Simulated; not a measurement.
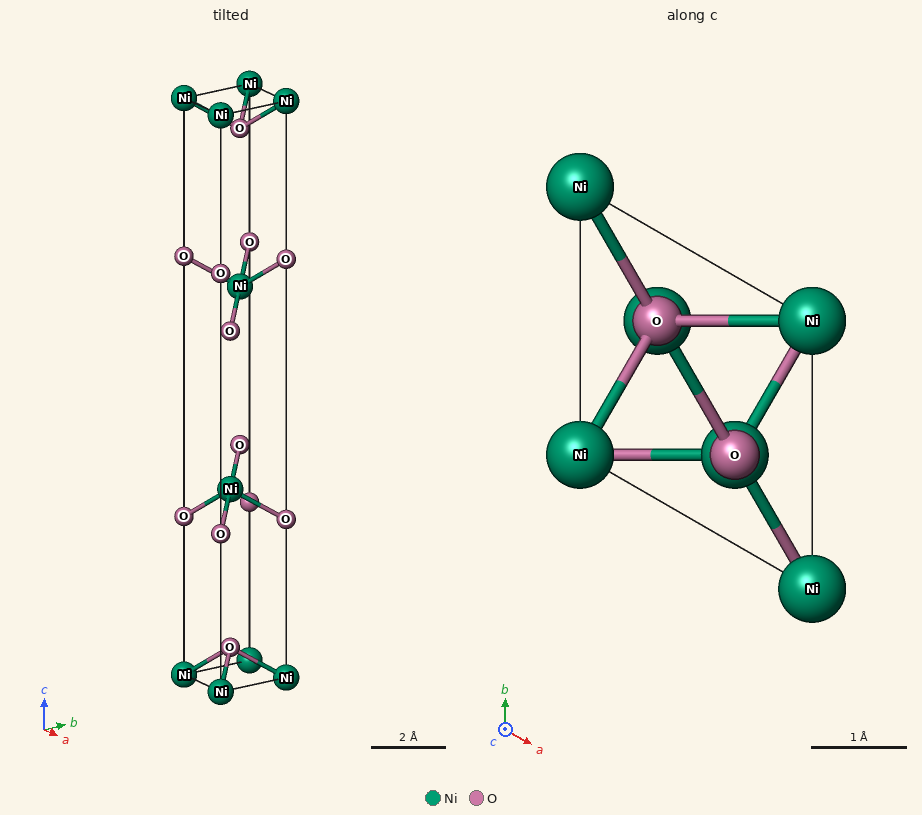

Ball-and-stick drawing of the structure, looking slightly off an axis and along the c axis. One conventional unit cell is outlined, and atoms on its boundary appear in each equivalent place.

NiO$_{2}$, cadmium chloride (CdCl₂) type, space group R-3m (No. 166), a = 2.821 Å, b = 2.821 Å, c = 15.960 Å, α = 90.00°, β = 90.00°, γ = 120.00°. Starting structure: a structure as deposited in the Crystallography Open Database. Earlier steps of the study, as a rule a relaxation of our own, may have changed the cell and positions, so they can lie some per cent off the listed ones. It was the input of a calculation with the program.

This one geometry was computed with an electronic-structure code (DFT, plane waves, PAW) at three levels of theory: r2SCAN, PBE and PBE+U (U_eff = 6.20 eV on Ni d).

> Which level gives the highest pressure at this volume, and what does that say about its equilibrium volume?

Highest: PBE+U (U_eff = 6.20 eV on Ni d) (0.8 GPa), which points to the largest equilibrium volume. Lowest, with the smallest volume: r2SCAN (-6.8 GPa). Levels within 0.5 GPa of each other can't be told apart.

> How does the band gap change with the level of theory?

PBE: a gap of 1.15 eV, indirect; r2SCAN: a gap of 1.60 eV, indirect; PBE+U (U_eff = 6.20 eV on Ni d): a gap of 1.63 eV, indirect.

> Collect the results in a table.

| level | cutoff (eV) | k-mesh of the run's cell | gap (eV) | pressure (GPa) |
| --- | --- | --- | --- | --- |
| r2SCAN | 500 | 12×12×12 | 1.60 | -6.8 |
| PBE | 420 | 12×12×12 | 1.15 | 0.0 |
| PBE+U (U_eff = 6.20 eV on Ni d) | 420 | 12×12×12 | 1.63 | 0.8 |

Gaps are taken on the k-mesh, the band path or extra points of each run.

Wall-clock times with 3 atoms in the input: PBE single point, 45 s; PBE+U single point, 57 s; r2SCAN single point, 67 s. They ran on one thread of Arm Neoverse V2. Launch command: `dft run input.yaml --threads 1 --pin off --max-ram 2560MiB --backend cpu --events-out ev --progress --plain --runs-dir out`. The times give a sense of scale, and aren't a controlled comparison. The hosts were shared with other jobs. The program was a development build.
